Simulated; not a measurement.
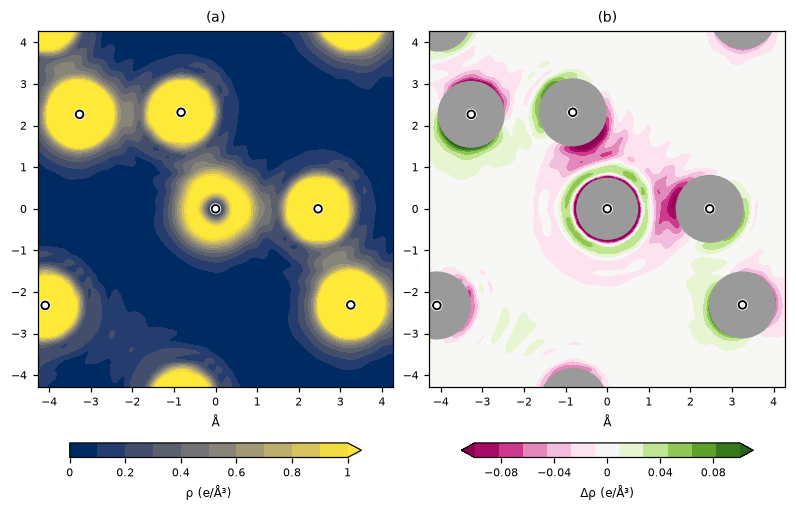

A point defect in GaAs, in a 48-site supercell (relaxed): (a) valence pseudo-density and (b) its difference from the perfect crystal, on a plane through the defect site (centre) and two of its neighbours; periodic copies of the defect may show near the edges. Circles mark nuclei; grey discs cover the cores in (b).

Host space group P6_3mc; k mesh 2×2×2, Gaussian smearing of 0.05 eV; spin-polarised. The host cell comes from a database of computed structures, not from a measurement. The defect started at one place with small seeded moments; other sites and spin states weren't tried.

Method: DFT PBE, scalar-relativistic, plane waves, PAW.

> Which defect is it: S on an arsenic site, a gallium vacancy or interstitial H?

S on an arsenic site: the site holds an atom whose density differs from that of its host twins. Counted by group (filled d shells left out), the cell holds 1 valence electron more than the perfect one, and no moment. The electron count is odd, yet no moment remains: both spins share partly filled bands (by smearing, or filled at some k-points only), which isn't shown to be the ground state.

Run times: 4.2 min (neutral defect) and 28 s (perfect supercell), on 8 threads of Arm Neoverse V2, with other jobs on the host.
